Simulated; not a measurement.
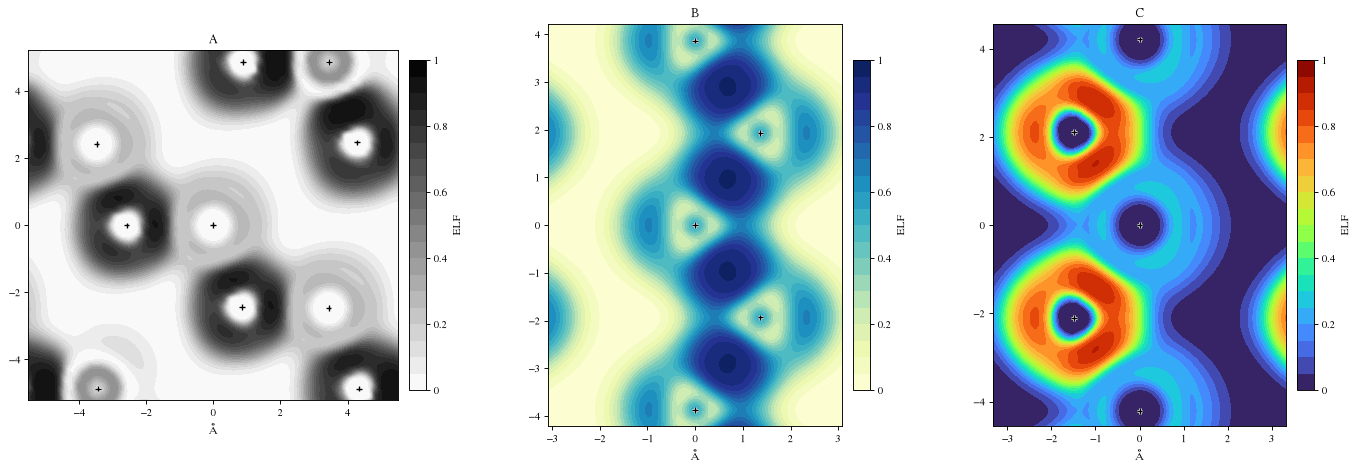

The ELF of 3 systems, each on a plane through atoms (crosses mark nuclei in the plane).

Theory: DFT PBE, scalar-relativistic, plane waves, PAW.

System 1: Si, the (110) plane of the conventional cell. Space group Fd-3m; a cell that goes back to a database of computed crystals (as listed there, or changed since), not necessarily the ambient phase.

```
CELL_PARAMETERS angstrom
5.47009 0.00000 0.00000
0.00000 5.47009 0.00000
0.00000 0.00000 5.47009
ATOMIC_POSITIONS crystal
Si 0.25000 0.25000 0.25000
Si 0.75000 0.75000 0.25000
Si 0.75000 0.25000 0.75000
Si 0.25000 0.75000 0.75000
Si 0.00000 0.00000 0.00000
Si 0.50000 0.50000 0.00000
Si 0.50000 0.00000 0.50000
Si 0.00000 0.50000 0.50000
```

System 2: MgIn$_{15}$P$_{16}$ (cell charge −1, with a compensating background) (cell with a defect), the (001) plane of the calculation cell. 

System 3: InP, the (110) plane of the conventional cell. Space group F-43m; a cell that goes back to a database of computed crystals (as listed there, or changed since), not necessarily the ambient phase.

```cif
data_structure
_symmetry_space_group_name_H-M 'P 1'
_symmetry_Int_Tables_number 1
_cell_length_a 5.9598
_cell_length_b 5.9598
_cell_length_c 5.9598
_cell_angle_alpha 90.000
_cell_angle_beta 90.000
_cell_angle_gamma 90.000
_cell_volume 211.69
loop_
_atom_site_label
_atom_site_type_symbol
_atom_site_fract_x
_atom_site_fract_y
_atom_site_fract_z
_atom_site_occupancy
In1 In 0.50000 0.50000 0.00000 1
In2 In 0.00000 0.50000 0.50000 1
In3 In 0.00000 0.00000 0.00000 1
In4 In 0.50000 0.00000 0.50000 1
P1 P 0.75000 0.75000 0.25000 1
P2 P 0.25000 0.75000 0.75000 1
P3 P 0.25000 0.25000 0.25000 1
P4 P 0.75000 0.25000 0.75000 1
```

### Which map belongs to which system?

Panel A is system 2, MgIn$_{15}$P$_{16}$: the plane holds Mg, In and P. Mg–P (2.54 Å): the ELF peaks at about 0.95 in the valence shell of P, 1.1 Å from its nucleus, and is about 0.90 at the midpoint. Panel B is system 1, Si: the plane holds Si. Si–Si (2.37 Å): the ELF peaks at about 0.95 between the atoms (localised, covalent bonding). Panel C is system 3, InP: the plane holds In and P. In–P (2.58 Å): the ELF peaks at about 0.90 in the valence shell of P, 0.8 Å from its nucleus, and is about 0.55 at the midpoint.

Wall time of the runs: PBE cell relaxation (2 runs, 2 atoms), 11 to 24 s each; PBE relaxation (32 atoms), 2.6 min. They ran on 4 threads of Intel Xeon at 2.1 GHz (Emerald Rapids). Launch command: `dft run input.yaml --threads 4 --pin off --max-ram 8192MiB --backend cpu --events-out ev --progress --plain --runs-dir out`. Each time covers all that its run computed. The hosts were shared, so the times are rough. The program was a development build.
